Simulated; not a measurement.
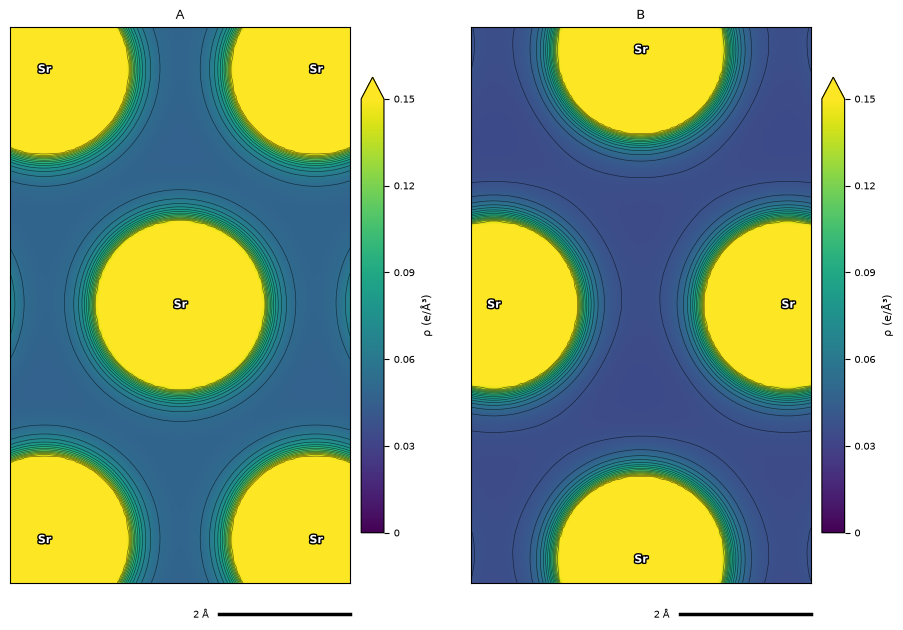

Sr. The valence electron density of two cells that differ in size and shape, on the (001) plane of each (indices in the axes of the calculation cell), at one length scale and on one colour scale; one has 48.1 and the other 66.2 Å³ an atom.

Space group P6₃/mmc.

Theory: DFT PBEsol, scalar-relativistic, plane waves, PAW.

The density is the valence pseudo-density of a PAW calculation; it isn't the true density close to the nuclei.

The larger cell:

```
CELL_PARAMETERS angstrom
4.48240 0.00000 0.00000
-2.24120 3.88187 0.00000
0.00000 0.00000 7.61400
ATOMIC_POSITIONS crystal
Sr 0.33333 0.66667 0.25000
Sr 0.66667 0.33333 0.75000
```

The smaller cell: a = 4.138 Å, b = 4.138 Å, c = 6.486 Å, α = 90.00°, β = 90.00°, γ = 120.00°.

Q: Which panel shows the smaller cell, and what does the compression change?

A: Panel A is the smaller cell, by 27 % in volume. From the larger cell to the smaller, one Sr–Sr contact goes from 4.48 to 4.14 Å, and the density at its midpoint from 0.04 to 0.05 e/Å³, the ELF there from 0.35 to 0.25; the pressure goes from −2.0 to 1.2 GPa.

Cost: of two timed runs behind this (PBEsol single point; inputs of 2 atoms), the shorter needed 9.4 s of wall time and the longer 22 s, on one thread of Arm Neoverse V1. The hosts were shared, so the times are rough. The program was a development build.
